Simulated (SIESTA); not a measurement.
# Energy of TiO2 along an even scaling of the cell

System: TiO2 (I4₁/amd, 6 atoms in the cell).
Method: Kohn-Sham DFT of a periodic cell, PBE, PseudoDojo 0.4 standard, converted to PSML, no spin polarisation (SIESTA 5.4.2).

The 7 runs differ only in the geometry, by an even scaling of the cell at fixed fractional positions. The structure derives from an entry of the Crystallography Open Database.

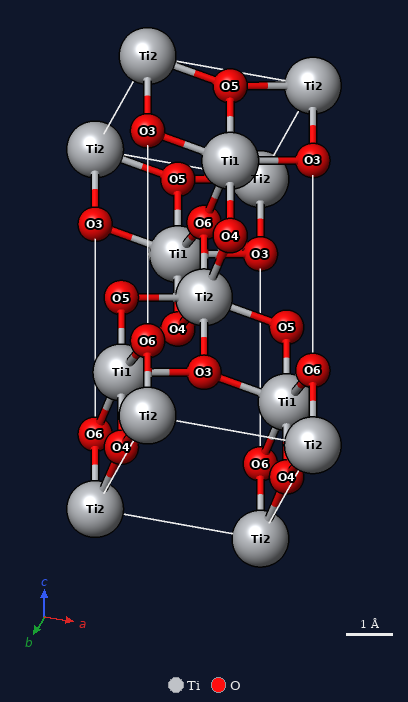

Figure 1. The structure of run 4 (ball-and-stick view of the cell 2 times as large as that of the calculation, set on its symmetry axes, seen at an oblique angle; atoms are numbered from 1 in the order of the input).

## Input of run 4
```
SystemName                      Anatase
SystemLabel                     TiO2
NumberOfSpecies                 2
NumberOfAtoms                   6
%block ChemicalSpeciesLabel
  1  22 Ti
  2   8 O
%endblock ChemicalSpeciesLabel

LatticeConstant                 1.0 Ang
%block LatticeVectors
    -1.8921000000     1.8921000000     4.7573000000
     1.8921000000    -1.8921000000     4.7573000000
     1.8921000000     1.8921000000    -4.7573000000
%endblock LatticeVectors
AtomicCoordinatesFormat         Fractional
%block AtomicCoordinatesAndAtomicSpecies
     0.7500000000     0.2500000000     0.5000000000  1  Ti
     0.0000000000     0.0000000000     0.0000000000  1  Ti
     0.7919000000     0.7919000000     0.0000000000  2  O
     0.5419000000     0.0419000000     0.5000000000  2  O
     0.9581000000     0.4581000000     0.5000000000  2  O
     0.2081000000     0.2081000000     0.0000000000  2  O
%endblock AtomicCoordinatesAndAtomicSpecies

%block kgrid.MonkhorstPack
    7   0   0  0.0
    0   7   0  0.0
    0   0   7  0.0
%endblock kgrid.MonkhorstPack
XC.Functional                   GGA
XC.Authors                      PBE
PAO.BasisSize                   TZDP
PAO.EnergyShift                 0.002 Ry
Mesh.Cutoff                     800 Ry
OccupationFunction              FD
ElectronicTemperature           0.05 eV
MaxSCFIterations                120
SCF.MustConverge                false
SCF.Mixer.Method                Pulay
SCF.Mixer.Weight                0.25
SCF.Mixer.History               8
SCF.DM.Tolerance                5.0e-05
SCF.H.Tolerance                 1.0e-03 eV
WriteForces                     true
Charge.Mulliken                 end
%block PAO.PolarizationScheme
  Ti non-perturbative
  O non-perturbative
%endblock PAO.PolarizationScheme
```

Command:
```bash
siesta TiO2.fdf > TiO2.out 2>&1
```

Run 2 differs from it as follows:
```diff
-    -1.8921000000     1.8921000000     4.7573000000
-     1.8921000000    -1.8921000000     4.7573000000
-     1.8921000000     1.8921000000    -4.7573000000
+    -1.8665279463     1.8665279463     4.6930042805
+     1.8665279463    -1.8665279463     4.6930042805
+     1.8665279463     1.8665279463    -4.6930042805
```

## Results, with one run withheld

```tsv
run	volume per atom (Å³)	free energy per atom, from the lowest run given (meV)	pressure (GPa)	gap on the mesh (eV)
1	10.673	70.95	23.76	2.18
2	10.900	?	?	?
3	11.127	20.81	12.01	2.10
4	11.354	7.41	7.00	2.06
5	11.581	0.61	2.51	2.01
6	11.808	0.00	−1.59	1.97
7	12.035	4.87	−5.22	1.93
```

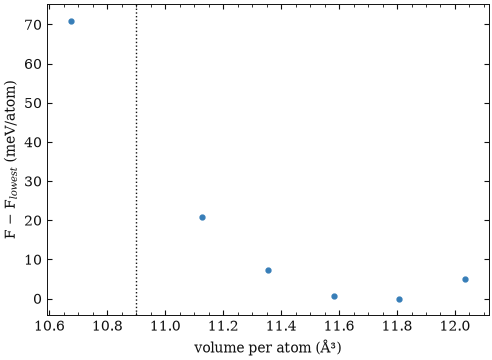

Figure 2. Free energy per atom of the runs given; the dotted line marks run 2.

Fit the runs given and predict run 2.

A cubic polynomial in V^(−2/3) (the Birch–Murnaghan form), fitted to the 6 runs given, misses them by at most 0.04 meV per atom. With x = V^(−2/3) − 0.19725 Å⁻², it reads F = 4.9254 + 3136 x + 4.5914e+05 x² + 2.24e+05 x³ (meV per atom). At run 2 it gives 41.76 meV per atom, and the run itself gives 41.73. The slope of the fit gives a pressure −dF/dV of 17.59 GPa there, and the run prints 17.59 GPa. The fit has its minimum at 11.719 Å³ per atom, where V d²F/dV² gives 209 GPa. Cell shape and fractional positions are held, so this is the stiffness under even scaling; the relaxed bulk modulus wasn't computed. The gap on the mesh goes, without turning, from 2.18 eV in run 1 to 1.93 eV in run 7; run 2 has 2.14 eV. These are gaps of this functional on this mesh, which can miss the band edges; they aren't the measured gap.

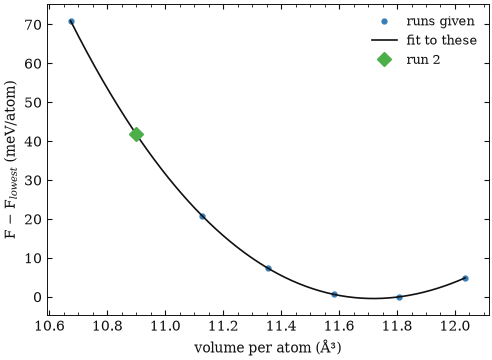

Figure 3. The fit and the withheld run.

## Some lines of the output (run 2)
```
[...]
outcell: Cell volume (Ang**3)        :     65.4003
stepf: Fermi-Dirac step function
siesta: Etot    =     -5016.904179
siesta: FreeEng =     -5016.904179
        iscf     Eharris(eV)        E_KS(eV)     FreeEng(eV)     dDmax    Ef(eV) dHmax(eV)
siesta: E_KS(eV) =            -5038.6091
siesta: E_KS - E_eggbox =     -5038.6091
siesta: Etot    =     -5038.609122
siesta: FreeEng =     -5038.609122
siesta:         Fermi =      -7.744000
siesta: Cell volume =         65.400329 Ang**3
    Orbital volume contribution        =           6.508848 eV
```

Notes: Points of doubt noted for this run: mulliken charges mean little with such far-reaching orbitals. With a small basis of atomic orbitals these values can differ much from converged plane-wave results.

Timing: 7 timed runs behind this (PBE single point; inputs of 6 atoms) took 3.7 to 5.2 min of wall time each (median 4.4 min), on one thread of Intel Xeon Platinum 8488C (Sapphire Rapids). The hosts were shared with other jobs, which can slow a run.
